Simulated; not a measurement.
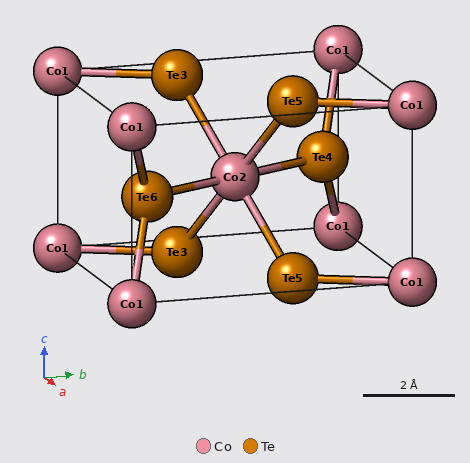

Fig. 1: The structure (ball-and-stick view of the cell of the calculation, seen slightly off an axis; atoms are numbered from 1 in the order of the input). Near neighbours in the crystal (not all of them lie inside the picture): Co has 6 Te at 2.67 to 2.68 Å; Te has 3 Co at 2.67 to 2.68 Å and 1 Te at 2.86 Å.

**Single-point calculation of CoTe₂**

The run: single-point calculation of CoTe₂ (Pnnm, 6 atoms in the cell). Method and program: DFT PBE+U, scalar-relativistic, plane waves, PAW, Ueff = 3.3 eV on Co d, spin-polarised.

The structure derives from an entry of the Crystallography Open Database. Figures and captions count atoms from 1; the log counts them from 0 in places.

### What the program printed
```
Co: projections on atomic orbitals take those of the free atom [Ne] 3s2 3p6 3d7 4s2, of charge +0.00 (hamiltonian.pseudopotentials.projection_atoms); the dataset's partial waves leave at most 1.4e-6 of an orbital's norm unspanned inside its sphere
Te: projections on atomic orbitals take those of the free atom [Kr] 4d10 5s2 5p4, of charge +0.00 (hamiltonian.pseudopotentials.projection_atoms); the dataset's partial waves leave at most 7.8e-6 of an orbital's norm unspanned inside its sphere
Engine: dft, aarch64-unknown-linux-gnu
Pseudopotentials: kind: paw
Pseudopotential: Co, paw, valence charge 17, recommended cutoff 420 eV (normal), Co.paw
Pseudopotential: Te, paw, valence charge 16, recommended cutoff 420 eV (normal), Te.paw
Functional definition: PBE
  parameter kappa = 0.804
  parameter beta = 0.06672455060314922
  exchange = pbe_x(kappa = kappa, mu = beta*pi^2/3)
  correlation = pbe_c(beta = beta)
Crystal: 6 atoms, lattice volume = 141.329 Å³
Basis set: ecut = 420 eV, 2757 PW (Γ), exchange–correlation on 72×90×54 points (8 copies of the dense FFT grid, shifted against one another)
Bands: 65, of which v1, the nominal top of the filled ones, is band 49 counted from 1 (48 counted from 0)
Symmetry: 4 space group operations
Space group: P2/m (ITA 10), of the structure as read, at distance tolerance 5.2e-5 Å
Magnetic group: BNS 58.397 (UNI 495), of the structure as read, at distance tolerance 5.2e-5 Å
k-points: 56 of 144
Non-local potential: Co, projectors of the file, l = 0: 3, l = 1: 2, l = 2: 3, l = 3: 1
Non-local potential: Te, projectors of the file, l = 0: 2, l = 1: 2, l = 2: 2, l = 3: 2
PAW form: soft (Blöchl's): semilocal exchange-correlation on the pseudo side does not see the compensation charge
PAW one-centre angular grid: Co, 590 points (default); XC on 64 Gauss nodes
PAW one-centre angular grid: Te, 590 points (default); XC on 64 Gauss nodes
Initial density: read from a saved state, or passed on in memory by an earlier SCF of this step, an earlier step, the calling program or the single point that the run made first
Stability of the state it starts from, as read at its close in the collinear treatment: not read negative (Ritz values of 1 − χ₀K, real part plus size of imaginary part, from 0.18 to 0.21, by its mixing steps under the symmetry group of the SCF that read it); its run was given moments
Starting moments: Σ|m| = 10 μB on 2 of 6 sites; this step starts from the density that it was given
Initial wavefunctions: pseudopotential atomic-orbital guess
Functional: x = pbe(κ = 0.804, μ = 0.2195149727645171), c = pbe(β = 0.06672455060314922)
iter 1 solved again at ethr=1.27e-5 eV; its pass at ethr=3.10e-3 eV (dr2=1.25e-2 eV) is discarded
SCF iter   1: F=—  HF=-38169.263084 eV  |F-HF|=—  |Δ(HF+E_count)|=         —  Δρ=2.31e-3 (↑2.31e-3 ↓2.30e-3)  dr2=1.12e-2  dr2_m=2.89e-3  M=-0.001 μB ∫|m|=3.572 μB  β_m=0.30  ethr=1.27e-5  ⟨swp⟩=4.1  Hψ=41432  notcnv=0  defer=5
preconditioner: auto → Kerker (q_TF=auto, 2.567 Å⁻¹)  [metal: Δε(μ)=0.029 eV  Ē_g=9.782 eV  σ=0.050 eV  W_gap=0.31  n_scr=42 (ndim 8)  ℏωp=20.2 eV  f_vac=0.008  D(μ)=2.20/eV (n_scr^D=10)]
spin=Collinear: Kerker preconditioning applied to the charge; magnetization (m = ρ↑ − ρ↓) channel mixes plain (no charge-response kernel on spin).
SCF iter   2: F=—  HF=-38169.263965 eV  |F-HF|=—  |Δ(HF+E_count)|=   8.81e-4  Δρ=1.41e-3 (↑1.41e-3 ↓1.41e-3)  dr2=1.51e-3  dr2_m=1.58e-3  M=-0.000 μB ∫|m|=3.581 μB  β_m=0.39  ethr=1.14e-5  ⟨swp⟩=2.1  Hψ=9171  notcnv=0  defer=2
SCF iter   3: F=—  HF=-38169.265211 eV  |F-HF|=—  |Δ(HF+E_count)|=   1.25e-3  Δρ=1.01e-3 (↑1.01e-3 ↓1.00e-3)  dr2=1.18e-3  dr2_m=8.35e-4  M=-0.000 μB ∫|m|=3.580 μB  β_m=0.57  ethr=1.54e-6  ⟨swp⟩=2.0  Hψ=9343  notcnv=0  defer=2
SCF iter   4: F=—  HF=-38169.266789 eV  |F-HF|=—  |Δ(HF+E_count)|=   1.58e-3  Δρ=3.94e-4 (↑3.89e-4 ↓3.94e-4)  dr2=3.33e-4  dr2_m=8.05e-5  M=-0.000 μB ∫|m|=3.586 μB  β_m=0.85  ethr=1.20e-6  ⟨swp⟩=2.0  Hψ=12616  notcnv=0  defer=2
SCF iter   5: F=—  HF=-38169.267162 eV  |F-HF|=—  |Δ(HF+E_count)|=   3.74e-4  Δρ=1.12e-4 (↑1.12e-4 ↓1.06e-4)  dr2=1.84e-5  dr2_m=5.45e-6  M=-0.000 μB ∫|m|=3.589 μB  β_m=0.92  ethr=3.40e-7  ⟨swp⟩=2.0  Hψ=12405  notcnv=0  defer=2
SCF iter   6: F=—  HF=-38169.267268 eV  |F-HF|=—  |Δ(HF+E_count)|=   1.05e-4  Δρ=2.56e-4 (↑2.56e-4 ↓2.04e-4)  dr2=2.07e-4  dr2_m=4.03e-6  M=-0.001 μB ∫|m|=3.588 μB  β_m=0.92  ethr=1.88e-8  ⟨swp⟩=2.0  Hψ=12751  notcnv=0  defer=2
SCF iter   7: F=—  HF=-38169.267293 eV  |F-HF|=—  |Δ(HF+E_count)|=   2.55e-5  Δρ=2.23e-4 (↑1.66e-4 ↓2.23e-4)  dr2=1.49e-4  dr2_m=3.54e-6  M=0.000 μB ∫|m|=3.588 μB  β_m=0.88  ethr=1.88e-8  ⟨swp⟩=2.0  Hψ=12758  notcnv=0  defer=2
SCF iter   8: F=—  HF=-38169.267321 eV  |F-HF|=—  |Δ(HF+E_count)|=   2.76e-5  Δρ=8.67e-5 (↑8.59e-5 ↓8.67e-5)  dr2=2.55e-5  dr2_m=9.12e-7  M=-0.000 μB ∫|m|=3.588 μB  β_m=0.94  ethr=1.88e-8  ⟨swp⟩=2.0  Hψ=12749  notcnv=0  defer=2
SCF iter   9: F=—  HF=-38169.267334 eV  |F-HF|=—  |Δ(HF+E_count)|=   1.38e-5  Δρ=4.30e-5 (↑4.09e-5 ↓4.30e-5)  dr2=5.33e-6  dr2_m=3.33e-7  M=-0.000 μB ∫|m|=3.587 μB  β_m=0.87  ethr=1.88e-8  ⟨swp⟩=2.9  Hψ=12403  notcnv=0  defer=2
SCF iter  10: F=—  HF=-38169.267338 eV  |F-HF|=—  |Δ(HF+E_count)|=   3.08e-6  Δρ=2.73e-5 (↑2.73e-5 ↓2.66e-5)  dr2=2.50e-6  dr2_m=1.61e-7  M=-0.000 μB ∫|m|=3.586 μB  β_m=0.94  ethr=5.44e-9  ⟨swp⟩=2.0  Hψ=12728  notcnv=0  defer=2
SCF iter  11: F=—  HF=-38169.267338 eV  |F-HF|=—  |Δ(HF+E_count)|=   2.76e-7  Δρ=1.20e-5 (↑1.20e-5 ↓1.15e-5)  dr2=4.53e-7  dr2_m=3.86e-8  M=-0.000 μB ∫|m|=3.586 μB  β_m=0.97  ethr=2.55e-9  ⟨swp⟩=1.1  Hψ=7255  notcnv=0  defer=2
iter 12 met the thresholds in force, and the SCF goes on: an eigenvalue changes by 0.67 meV, over its tolerance of 0.50 meV (output.eigenvalues, Limitations)
SCF iter  12: F=-38169.267338 eV  HF=-38169.267338 eV  |F-HF|=2.50e-9  |Δ(HF+E_count)|=   1.59e-7  Δρ=3.03e-6 (↑3.03e-6 ↓2.87e-6)  dr2=1.20e-8  dr2_m=5.83e-9  M=-0.000 μB ∫|m|=3.586 μB  β_m=0.98  ethr=1.02e-10  ⟨swp⟩=4.4  Hψ=25301  notcnv=0
SCF iter  13: F=-38169.267338 eV  HF=-38169.267338 eV  |F-HF|=5.12e-9  |Δ(HF+E_count)|=   4.88e-8  Δρ=1.63e-6 (↑1.45e-6 ↓1.63e-6)  dr2=7.84e-9  dr2_m=1.01e-9  M=-0.000 μB ∫|m|=3.586 μB  ethr=1.23e-11  ⟨swp⟩=2.0  Hψ=20926  notcnv=0
SCF 1 converged in 13 iterations: F = -38169.267338 eV  dr2 = 7.84e-9
  greatest PAW one-centre occupation: 1.003 electrons in one spin orbital (limit 2), on the Co atom at site 0 (counted from 0), in its partial waves of l = 1
```

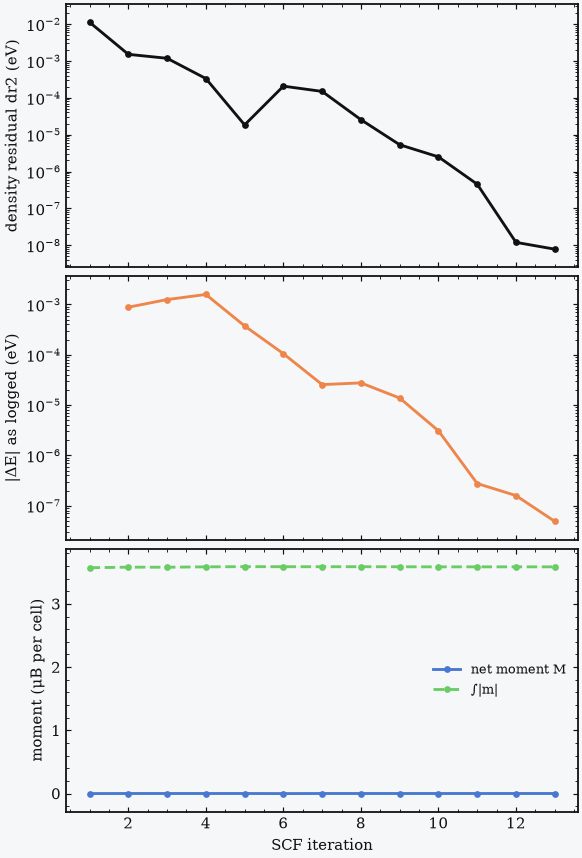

Fig. 2: Convergence of the self-consistent field: density residual dr2, size of the energy change and magnetic moment against the SCF iteration. The residual comes down, with one marked jump up, by a factor of about 10, at step 6. The net moment stays at 0.0 μB per cell.

```
WARN: this result may not be the lowest state: it starts from a saved state, and a run that led to that state saw a lower one. See that run's warnings
SCF converged after 13 iterations
an eigenvalue changed by more than its tolerance at an iteration that met the thresholds in force, so the SCF went on 1 time: the last check found none over its tolerance
Magnetization: -0.0000 μB (49.0000 up, 49.0000 down)
Absolute magnetization: 3.5974 μB (∫|ρ↑−ρ↓|, with the PAW one-centre terms)
Spin contamination: 1.6714 ħ² per cell (⟨S²⟩ above its minimum at these occupations)
Per-site moments (μB) at R_I (Å): [(1.4807221771109003, 1.0998160655668645), (-1.4807240491713043, 1.0998160655668645), (0.025821164568374265, 1.0998160655668647), (-0.025821762000221966, 1.0998160655668645), (0.025821164568374425, 1.0998160655668645), (-0.025821762000221796, 1.0998160655668647)]
Free energy (F): -38169.267338 eV
Harris-Foulkes:  -38169.267338 eV  (|F-HF|=5.12e-9)
Internal energy: -38169.264308 eV  (E = F + TS)
E sigma→0 (E₀):  -38169.265823 eV
Entropy (-TS):   -0.003030 eV (-0.505 meV/atom)
Fermi energy:    11.744287 eV
--- Per-component energies (eV) ---
  E_band       = -1593.140970
  E_kinetic    = 1625.567222
  E_local      = -12101.537432  (includes V_loc(G=0)·N_el)
  E_nonlocal   = -311.262991
  E_hartree    = 6278.021132
  E_xc         = -811.860358
  E_vxc        = -822.638528  (∫ρ·V_xc dr)
  E_hubbard    = 2.667386  (on-site DFT+U / exact-exchange correction)
  E_vhub       = -20.810119  (the Hubbard potential's part of the band-sum identity)
  E_paw        = -21692.898534  (= ΣΔE_a)
  E_vpaw       = -2518.508117  (= ΣTr[D̂ρ^β])
  E_aug_tail   = -0.000557  (compensation charges beyond the density's cutoff)
  E_ewald      = -11157.960176
  E_smearing   = -0.003030  (= −TS)
  E_closure    = 0.000000  (closes the sum)
  Σ components = -38169.267338   (vs F -38169.267338, Δ=0.00e0)
--- Forces (eV/Å), atoms counted from 1 ---
  atom   1  Co     0.00000000    -0.00000000     0.00000000
  atom   2  Co     0.00000000     0.00000000     0.00000000
  atom   3  Te    -0.12642096     0.00558035     0.00000000
  atom   4  Te     0.12641591     0.00558565     0.00000000
  atom   5  Te     0.12642096    -0.00558035     0.00000000
  atom   6  Te    -0.12641591    -0.00558565     0.00000000
  max |Σ_I F_I| component: 0.00e0 eV/Å
--- Stress (GPa, compression-positive) ---
        1.130418      -0.000002      -0.000000
        0.000001      -0.816264      -0.000000
       -0.000000      -0.000000       0.829952
  P = ⅓ Tr σ = 0.3814 GPa (3.814 kbar)
--- Band table (eV; the first three rows and the last of 112) ---
  k-point 0 ↑: bands = ["-83.2367", "-81.4843", "-46.6469", "-46.5344", "-46.4882", "-44.9170", "-44.8086", "-44.7960", "-25.5764", "-25.5728", "-25.5003", "-25.4922", "-25.4915", "-25.4757", "-25.4740", "-25.4737", "-25.4704", "-25.4658", "-25.4621", "-25.4457", "-25.3587", "-25.3544", "-25.3542", "-25.3502", "-25.3493", "-25.3474", "-25.3449", "-25.3405", "-1.8581", "0.0466", "0.9905", "1.5302", "5.6289", "6.7400", "7.5591", "7.6772", "7.9259", "8.3440", "8.6998", "8.7688", "9.0438", "9.1599", "9.3421", "9.5911", "9.8609", "10.3684", "10.5985", "11.1959", "11.8085", "13.0983", "13.1225", "14.3522", "14.4749", "14.8907", "15.0539", "15.9962", "16.6488", "17.1217", "17.1389", "18.4446", "18.4493", "19.4047", "20.1408", "20.5230", "20.5977"]
  k-point 1 ↑: bands = ["-83.2367", "-81.4843", "-46.6469", "-46.5344", "-46.4883", "-44.9170", "-44.8087", "-44.7960", "-25.5761", "-25.5728", "-25.5002", "-25.4923", "-25.4917", "-25.4753", "-25.4746", "-25.4735", "-25.4707", "-25.4656", "-25.4620", "-25.4457", "-25.3579", "-25.3544", "-25.3543", "-25.3497", "-25.3486", "-25.3473", "-25.3456", "-25.3399", "-1.6802", "0.0393", "1.0947", "1.5736", "5.8609", "6.7071", "7.4369", "7.5299", "7.8684", "8.1905", "8.4147", "8.7696", "8.9630", "9.1975", "9.3438", "9.6509", "9.7314", "10.2616", "10.3311", "10.6532", "11.7864", "12.0635", "13.0300", "14.0485", "14.2715", "14.7059", "15.5509", "16.1749", "16.5858", "18.0713", "18.2227", "18.6006", "18.7202", "19.2970", "19.9536", "20.5848", "20.6632"]
  k-point 2 ↑: bands = ["-83.2367", "-81.4842", "-46.6469", "-46.5344", "-46.4885", "-44.9170", "-44.8089", "-44.7960", "-25.5754", "-25.5727", "-25.4999", "-25.4924", "-25.4921", "-25.4759", "-25.4744", "-25.4731", "-25.4717", "-25.4654", "-25.4617", "-25.4457", "-25.3562", "-25.3544", "-25.3544", "-25.3490", "-25.3473", "-25.3470", "-25.3468", "-25.3386", "-1.1945", "-0.1088", "1.3445", "1.6416", "6.2980", "6.5336", "7.2775", "7.3281", "7.5630", "8.0142", "8.0356", "8.5928", "8.7464", "9.2046", "9.4395", "9.4951", "9.7393", "9.9419", "10.1387", "10.1884", "11.2033", "11.4667", "12.5221", "13.2915", "13.9492", "14.4085", "14.8874", "16.1927", "17.6510", "18.0794", "18.9522", "19.7713", "20.0680", "20.1856", "20.2105", "21.1000", "21.7163"]
  k-point 55 ↓: bands = ["-83.2368", "-81.4843", "-46.6469", "-46.5344", "-46.4886", "-44.9170", "-44.8090", "-44.7960", "-25.5753", "-25.5727", "-25.5033", "-25.4955", "-25.4918", "-25.4755", "-25.4734", "-25.4717", "-25.4702", "-25.4627", "-25.4621", "-25.4463", "-25.3571", "-25.3530", "-25.3519", "-25.3506", "-25.3502", "-25.3445", "-25.3428", "-25.3412", "-0.1245", "-0.0815", "0.9185", "0.9856", "5.9870", "6.0011", "6.1372", "6.2670", "7.7891", "8.0168", "8.8414", "9.0779", "9.1442", "9.6129", "9.6349", "9.7260", "9.8632", "10.1026", "10.1911", "10.4169", "11.7077", "12.0621", "12.5554", "12.6487", "14.0742", "14.5170", "16.1914", "16.3336", "16.7651", "16.8836", "18.1052", "18.1349", "18.2927", "18.3171", "22.0387", "22.0675", "22.9244"]
Occupation matrices written to [file]
--- Löwdin populations: 6 sites ---
  site symbol       q [e]    m [muB]
     0     Co     16.5819     1.4826
     1     Co     16.5819    -1.4826
     2     Te     16.0626     0.0514
     3     Te     16.0626    -0.0514
     4     Te     16.0626     0.0514
     5     Te     16.0626    -0.0514
  spilling = 0.005977 (of n_electrons = 98.000000)
--- Occupation matrices: 2 shells (run DFT+U table (all-electron-ortho-atomic); ε = 3.74e-3) ---
  Co0 d_3D: site group C2h (2/m)
  Co0 d_3D up     Tr n = 4.7027  λ = 0.883 0.913 0.966 0.966 0.975  [xy 0.49 (Eg 0.99) Ag(1.00) | xz 0.69 (Eg 0.99) Bg(1.00) | 2× x2-y2 0.41 (T2g 0.99) Ag(0.50) | z2 0.64 (T2g 0.99) Ag(1.00)]
  Co0 d_3D dn     Tr n = 3.2199  λ = 0.196 0.237 0.907 0.925 0.955  [xz 0.77 (Eg 1.00) Bg(1.00) | xy 0.51 (Eg 1.00) Ag(1.00) | yz 0.77 (T2g 1.00) Bg(1.00) | x2-y2 0.62 (T2g 1.00) Ag(1.00) | z2 0.80 (T2g 1.00) Ag(1.00)]
  Co1 d_3D: site group C2h (2/m)
  Co1 d_3D up     Tr n = 3.2199  λ = 0.196 0.237 0.907 0.925 0.955  [xz 0.77 (Eg 1.00) Bg(1.00) | xy 0.51 (Eg 1.00) Ag(1.00) | yz 0.77 (T2g 1.00) Bg(1.00) | x2-y2 0.62 (T2g 1.00) Ag(1.00) | z2 0.80 (T2g 1.00) Ag(1.00)]
  Co1 d_3D dn     Tr n = 4.7027  λ = 0.883 0.913 0.966 0.966 0.975  [xy 0.49 (Eg 0.99) Ag(1.00) | xz 0.69 (Eg 0.99) Bg(1.00) | 2× x2-y2 0.41 (T2g 0.99) Ag(0.50) | z2 0.64 (T2g 0.99) Ag(1.00)]
  Tr n, λ and their labels are of the run-group-symmetrised matrices; stabiliser: 8 of 16 elements of G0×{1,Θ} (closed), max defect 6.5e-6 at τ = 7.9e-4
```

### File populations.tsv
```
# site	symbol	l	j	q_up	q_dn
# orbitals = lowdin
# n_electrons = 98.000000
# spilling = 0.005977
# projection_atom_Co: [Ne] 3s2 3p6 3d7 4s2
# projection_atom_Te: [Kr] 4d10 5s2 5p4
0	Co	0_3S	-	0.995871	0.996160
0	Co	0_4S	-	0.322029	0.311665
0	Co	1_3P	-	2.999441	2.999322
0	Co	2_3D	-	4.714936	3.242499
1	Co	0_3S	-	0.996160	0.995871
1	Co	0_4S	-	0.311665	0.322029
1	Co	1_3P	-	2.999322	2.999441
1	Co	2_3D	-	3.242501	4.714939
2	Te	0_5S	-	0.936160	0.942346
2	Te	1_5P	-	2.121468	2.063862
2	Te	2_4D	-	4.999356	4.999411
3	Te	0_5S	-	0.942346	0.936160
3	Te	1_5P	-	2.063861	2.121468
3	Te	2_4D	-	4.999411	4.999356
4	Te	0_5S	-	0.936160	0.942346
4	Te	1_5P	-	2.121468	2.063862
4	Te	2_4D	-	4.999356	4.999411
5	Te	0_5S	-	0.942346	0.936160
5	Te	1_5P	-	2.063861	2.121468
5	Te	2_4D	-	4.999411	4.999356
```

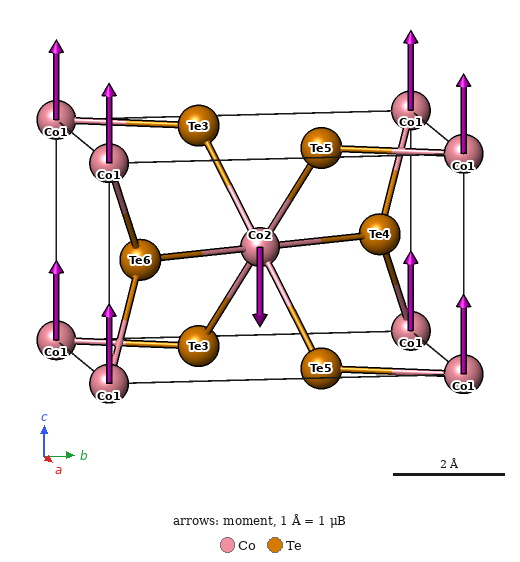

Fig. 3: Magnetic moments of the sites as pink arrows (ball-and-stick view of the cell of the calculation, seen slightly off an axis; atoms are numbered from 1 in the order of the input); small moments hardly show. The run is collinear, so the axis drawn is arbitrary. Site moments: Co2 (−1.48 μB); Co1 (1.48 μB). They are counted near the atoms and needn't add up to the moment of the cell.

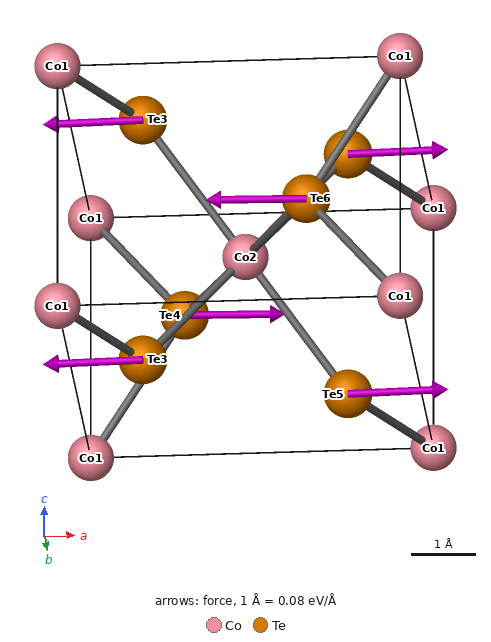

Fig. 4: Forces on the atoms as pink arrows (ball-and-stick view of the cell of the calculation, seen at an oblique angle; atoms are numbered from 1 in the order of the input). The largest act on all 4 Te atoms (0.13 eV/Å). The geometry is not a stationary point of this energy.

The run was set up as follows.

### Input
```yaml
crystal:
  lattice:
    - [5.3790151175, 0.0, 0.0]
    - [0.0, 6.5158978768, 0.0]
    - [0.0, 0.0, 4.0323126827]
  atoms:
    - { symbol: Co, position: [0.0, 0.0, 0.0], spin: 5.0 }
    - { symbol: Co, position: [0.5, 0.5, 0.5], spin: -5.0 }
    - { symbol: Te, position: [0.2133871815, 0.3693279849, 0.0] }
    - { symbol: Te, position: [0.2866128185, 0.8693279849, 0.5] }
    - { symbol: Te, position: [0.7866128185, 0.6306720151, 0.0] }
    - { symbol: Te, position: [0.7133871815, 0.1306720151, 0.5] }
basis:
  ecutwfc: 420
  ecutrho_ratio: 4
kpoints:
  mp_grid: { grid: [6, 4, 6] }
hamiltonian:
  xc: pbe
  hubbard: { sites: [{ species: Co, l: d, u_eff: 3.3 }] }
scf:
  occupations: { method: gaussian, width: 0.05 }
  lower_state_search: "off"
output:
  forces: true
  stress: true
  eigenvalues: true
  populations: true
  hubbard: { sites: [{ species: Co, l: d }] }
magnetization:
  spin_polarized: true
checkpoint:
  read: start.run
  write: ck
  compress: false
  write_wavefunctions: false
  write_every: 100000
```

Command:
```bash
dft run input.yaml --threads 8 --pin off --max-ram 22528MiB --backend cpu --events-out ev --progress --plain --runs-dir out
```

### Summary

```tsv
quantity	value
outcome	converged
space group (tolerance 0.01 Å)	Pnnm (58)
electrons treated	98
free energy	−38169.2673 eV
Fermi energy	11.744 eV
gap on the k-point mesh	none (metallic)
net moment of the cell	0.00 μB
integrated absolute moment	3.60 μB
pressure	0.38 GPa
largest force (length of the vector)	0.127 eV/Å
hardware	8 threads of Arm Neoverse V1, 24 GiB of memory available, shared host
wall time	19 s (CPU time 2.4 min)
peak memory	1.4 GiB
```
